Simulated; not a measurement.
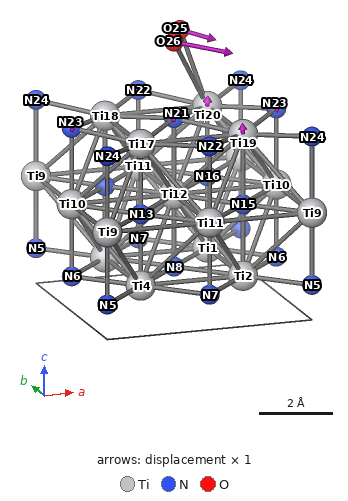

A constrained relaxation of a slab of composition Ti6N6O (cut from the Fm-3m phase). The starting structure is drawn; purple arrows show the displacements, at their true length.

Style: ball-and-stick. Shown: the cell of the calculation, outlined in the plane, without the vacuum (origin shifted), slightly off an axis.

Case: 1 O2 a cell, flat, over a top N site. The slab is the (1 0 0) face of TiN with O2 on it. 8 atoms are held fixed.

Theory: DFT PBE+D3(BJ), scalar-relativistic, plane waves, PAW.

Input
```yaml
crystal:
  lattice:
    - [5.9476498272, 0.0, 0.0]
    - [0.0, 5.9476498272, 0.0]
    - [0.0, 0.0, 22.2056235249]
  atoms:
    - { symbol: Ti, position: [0.25, 0.25, 0.3602690999] }
    - { symbol: Ti, position: [0.25, 0.75, 0.3602690999] }
    - { symbol: Ti, position: [0.75, 0.25, 0.3602690999] }
    - { symbol: Ti, position: [0.75, 0.75, 0.3602690999] }
    - { symbol: "N", position: [0.5, 0.5, 0.3602690999] }
    - { symbol: "N", position: [0.5, 0.0, 0.3602690999] }
    - { symbol: "N", position: [0.0, 0.5, 0.3602690999] }
    - { symbol: "N", position: [0.0, 0.0, 0.3602690999] }
    - { symbol: Ti, position: [0.5, 0.5, 0.4531126139] }
    - { symbol: Ti, position: [0.5, 0.0, 0.4531126139] }
    - { symbol: Ti, position: [0.0, 0.5, 0.4531126139] }
    - { symbol: Ti, position: [0.0, 0.0, 0.4531126139] }
    - { symbol: "N", position: [0.75, 0.75, 0.4519904412] }
    - { symbol: "N", position: [0.75, 0.25, 0.4519904412] }
    - { symbol: "N", position: [0.25, 0.75, 0.4519904412] }
    - { symbol: "N", position: [0.25, 0.25, 0.4519904412] }
    - { symbol: Ti, position: [0.75, 0.75, 0.5423868726] }
    - { symbol: Ti, position: [0.75, 0.25, 0.5423868726] }
    - { symbol: Ti, position: [0.25, 0.75, 0.5423868726] }
    - { symbol: Ti, position: [0.25, 0.25, 0.5423868726] }
    - { symbol: "N", position: [0.0, 0.0, 0.5509888647] }
    - { symbol: "N", position: [0.0, 0.5, 0.5509888647] }
    - { symbol: "N", position: [0.5, 0.0, 0.5509888647] }
    - { symbol: "N", position: [0.5, 0.5, 0.5509888647] }
    - { symbol: O, position: [0.0944600021, 0.1848980533, 0.6491621944], spin: 1.0 }
    - { symbol: O, position: [0.0, 0.0, 0.6491621944], spin: 1.0 }
basis:
  ecutwfc: 420
kpoints:
  mp_grid: { grid: [3, 3, 1] }
hamiltonian:
  xc: pbe
  dispersion: d3bj
scf:
  occupations: { method: gaussian, width: 0.1 }
output:
  forces: true
  eigenvalues: true
  populations: true
  write_density: true
  write_potential: true
  elf: true
  volumetric_format: npy
magnetization:
  spin_polarized: true
relax:
  adjacent_minimum: "off"
  f_tol: 0.04
  max_steps: 100
  constraints: [{ sites: [0, 1, 2, 3, 4, 5, 6, 7] }]
efield:
  axis: 3
  dipole_correction: true
  ramp_width: 0.04
```

Command:
```bash
dft run input.yaml --threads 8 --pin off --max-ram 20480MiB --backend cpu --events-out ev --progress --plain --runs-dir out
```

Which element moves most?

Answer. Oxygen: up to 1.67 Å, against 0.32 Å for titanium.

What did the optimiser do to the structure, and how much energy did it gain?

Answer. The largest move is that of O26, 1.67 Å at 80° to the normal (−c side). Largest moves by element: O 1.67 Å, Ti 0.32 Å, N 0.14 Å. The lattice vectors keep their values. Near-neighbour distances that change, for instance: Ti19–O26 3.169 → 1.917 Å, Ti19–O25 3.629 → 2.782 Å, Ti20–O25 2.574 → 1.917 Å, Ti20–O26 3.169 → 2.782 Å. New near contacts form: Ti19–O26 (3.17 → 1.92 Å). Bond angles that change, for instance: Ti10–N23–Ti19 84.8° → 95.9°, Ti11–N22–Ti19 84.8° → 93.0°, Ti17–N22–Ti20 169.6° → 177.7°. After 16 geometry steps the energy has fallen by 2.623 eV per cell of the calculation. Largest force component left free by the constraints: 2.2 eV/Å at the start, 0.0062 eV/Å at the end. The program noted that the starting moments weren't kept.

Limits of the set-up: the periodic images lie only 5.9 Å apart, so the values are limited by the cell's size.

Timing: the PBE+D3(BJ) relaxation behind this (26 atoms in its input) needed 3.1 min of wall time on 8 threads of AMD EPYC 9R45 (Zen 5), with a peak memory of 4.1 GiB. The host was shared with other jobs. The program was a development build.
